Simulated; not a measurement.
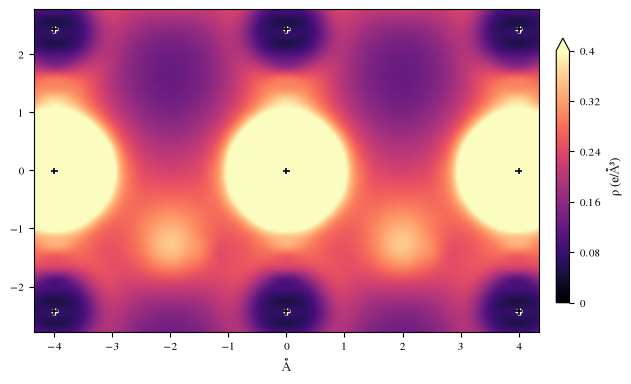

The valence charge density (pseudo) on a plane through atoms (crosses mark nuclei in the plane).

Computed with DFT PBEsol, scalar-relativistic, plane waves, PAW.

Candidates:
A. AlCo, a = 2.82 Å, b = 2.82 Å, c = 2.82 Å, α = 90.00°, β = 90.00°, γ = 90.00°. Space group Pm-3m; a cell that goes back to a database of computed crystals (as listed there, or changed since), not necessarily the ambient phase; computed without spin polarisation.
B. Al$_{3}$Ni$_{2}$, a = 4.00 Å, b = 4.00 Å, c = 4.86 Å, α = 90.00°, β = 90.00°, γ = 120.00°. Space group P-3m1; a cell that goes back to a database of computed crystals (as listed there, or changed since), not necessarily the ambient phase; computed without spin polarisation.
C. Cu$_{8}$B (slab), a = 2.52 Å, b = 2.52 Å, c = 33.41 Å, α = 90.00°, β = 90.00°, γ = 120.00°. Computed without spin polarisation.

> Which candidate gave the map?

Candidate B: Al$_{3}$Ni$_{2}$ on the (100) plane of the conventional cell, which holds Al and Ni. Al–Ni (2.42 Å): ρ at the midpoint is about 0.34 e/Å³.

Wall-clock times: PBEsol cell relaxation (2 runs, 2 to 5 atoms), 3 to 57 s each on 1 to 4 threads; PBEsol relaxation (9 atoms), 3.4 min on 2 threads. They ran on various Arm Neoverse and Intel Xeon processors. The times give a sense of scale, and aren't a controlled comparison. The hosts were shared with other jobs. The program was a development build.
